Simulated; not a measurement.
The calculation's input:

```
crystal:
  lattice:
    - [3.2696652275, 0.0, 0.0]
    - [-1.6348326138, 2.8316131489, 0.0]
    - [0.0, 0.0, 5.93307177]
  atoms:
    - { symbol: V, position: [0.005785, 0.005757, 0.005313], spin: 2.0 }
    - { symbol: S, position: [0.351012, 0.674697, 0.243973] }
    - { symbol: S, position: [0.684494, 0.346395, 0.748265] }
hamiltonian:
  xc: pbe
  pseudopotentials: { kind: paw }
magnetization:
  spin_polarized: true
kpoints:
  mp_grid: { grid: [9, 9, 5] }
scf:
  occupations: { method: fermi_dirac, width: 0.05 }
output:
  forces: true
  stress: true
  eigenvalues: true
  write_density: true
  write_potential: true
  elf: true
  volumetric_format: npy
```

Command:

```sh
dft run input.yaml --threads 2 --pin off --max-ram 5120MiB --backend cpu --events-out ev --progress --plain --runs-dir out
```

Below, planes, directions and counts refer to the conventional cell (a = 3.27 Å, b = 3.27 Å, c = 5.93 Å, α = 90.00°, β = 90.00°, γ = 120.00°).

Space group P1; a structure from a database of computed crystals, not necessarily the ambient phase; changed on purpose from its base cell (atoms moved at random by about 0.05 A); not relaxed (largest force 0.9 eV/Å); computed pressure about −4 GPa in this cell; spin-polarised.

Computed with Kohn-Sham DFT of a periodic cell, PBE, built-in PAW.

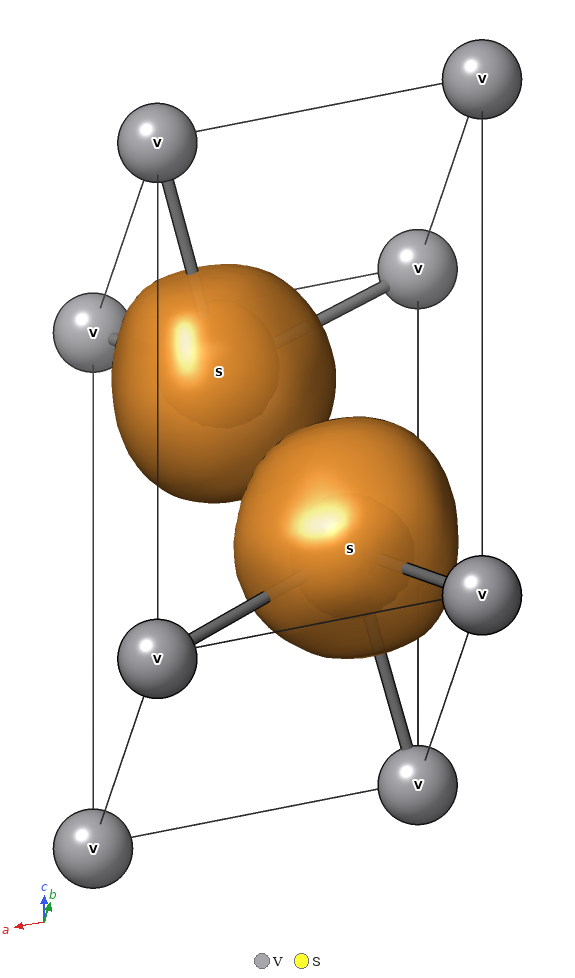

VS₂. Isosurface of the ELF at 0.75 (orange), seen at an oblique angle. Core shells and regions of very low density are left out. Sticks mark near contacts.

Core electrons are frozen (PAW), and the valence fields are smoothed inside the atomic spheres.

Question: Identify the bonds, lone pairs and shells in this picture.

Answer: The surface consists of two regions wrapped around S (the valence shell of each), counted in one cell of 3 atoms. Any copies at cell faces, edges or corners count once. Along the contacts the grid gives the following. V–S (2.33 Å): the ELF peaks at about 0.85 in the valence shell of S, 0.8 Å from its nucleus, and is about 0.50 at the midpoint. V–S (2.38 Å): the ELF peaks at about 0.85 in the valence shell of S, 0.8 Å from its nucleus, and is about 0.50 at the midpoint.
